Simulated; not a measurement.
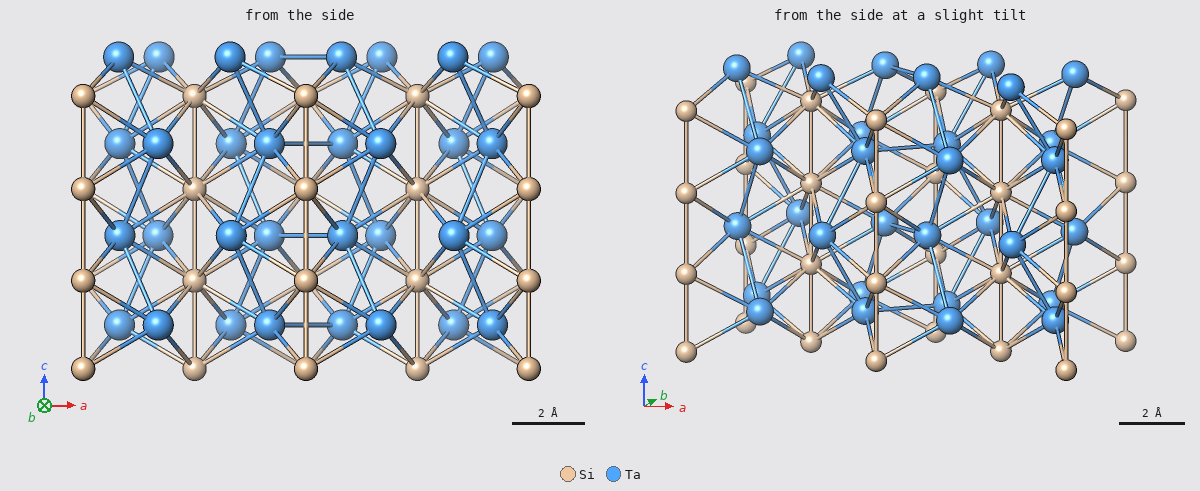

A ball-and-stick picture of a periodic slab, seen from the side and from the side at a slight tilt. The surface normal points up in side views; the vacuum is left out. 2×1 cells are drawn in the plane, with atoms at the edges repeated.

The cell holds 16 Ta, 8 Si. The slab was cut from bulk Ta2Si (I4/mcm).

### With which atoms do the two faces end?

The top face ends in Ta, the bottom face in Si. The faces differ, so the slab can carry a dipole.

### What is the thickness of the slab?

About 9 Å from the lowest to the highest atom.

### Write the layer sequence, upper face first.

Eight planes: Ta / Si / Ta / Si / Ta / Si / Ta / Si.

### Name the surface by its Miller indices.

(0 0 1).

Level of theory and settings: unnamed code, DFT PBE, scalar-relativistic, plane waves, PAW, 420 eV cutoff, a 6×6×1 sampling of the Brillouin zone, Gaussian smearing of 0.1 eV, no spin polarisation.

### How large is the work function at the top and at the bottom?

4.52 eV at the top and 4.42 eV at the bottom.

The initial geometry was a structure based on an entry of the Materials Project, from which, or from its relaxed cell, a slab was cut. The atoms were relaxed in a fixed cell with DFT PBE, scalar-relativistic, plane waves, PAW.

Timing: the PBE relaxation behind this (24 atoms in its input) took 3.2 min of wall time on 8 threads of Intel Xeon at 2.5 GHz (Skylake/Cascade Lake), with a peak memory of 4.4 GiB. Command: `dft run input.yaml --threads 8 --pin off --max-ram 15360MiB --backend cpu --events-out ev --progress --plain --runs-dir out`. The host was shared, so the time is rough. The program was a development build.
